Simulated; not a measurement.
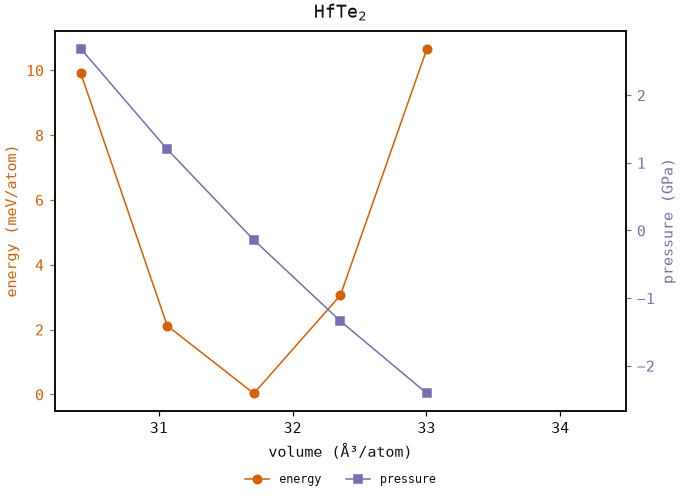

The figure shows the energy and pressure against volume for HfTe₂, space group P-3m1 (No. 164).

Cell as given: a = 3.992 Å, b = 3.992 Å, c = 7.032 Å, α = 90.00°, β = 90.00°, γ = 120.00°; 3 atoms.

How it was computed, with an electronic-structure code: plane-wave DFT, no spin polarisation; energies at scaled volumes of the given cell, shape and fractions fixed, counted from the fit's minimum, third-order Birch-Murnaghan fit. Level: RPBE with D4.

- k mesh: 8×8×4
- occupations: cold smearing
- smearing width: 0.1 eV
- potentials: built-in PAW
- wave cutoff: 420 eV
- density cutoff: 1680 eV

The points at volume 33.65 Å³/atom and 34.30 Å³/atom are left out of the plot. What values does the calculation give there?

| volume (Å³/atom) | energy (meV/atom) | pressure (GPa) |
| --- | --- | --- |
| 33.65 | 22.38 | −3.37 |
| 34.30 | 37.73 | −4.22 |

Note: the functional was run on potentials made for another functional; the atomic fractions, and in a volume scan the shape, are frozen while scaling, which makes layered, chain and framework solids too stiff.

Run time: the RPBE+D4 equation of state behind this (3 atoms in its input) took 25 s of wall time on 2 threads of Arm Neoverse V2. The host was shared, so the time is rough. The program was a development build.
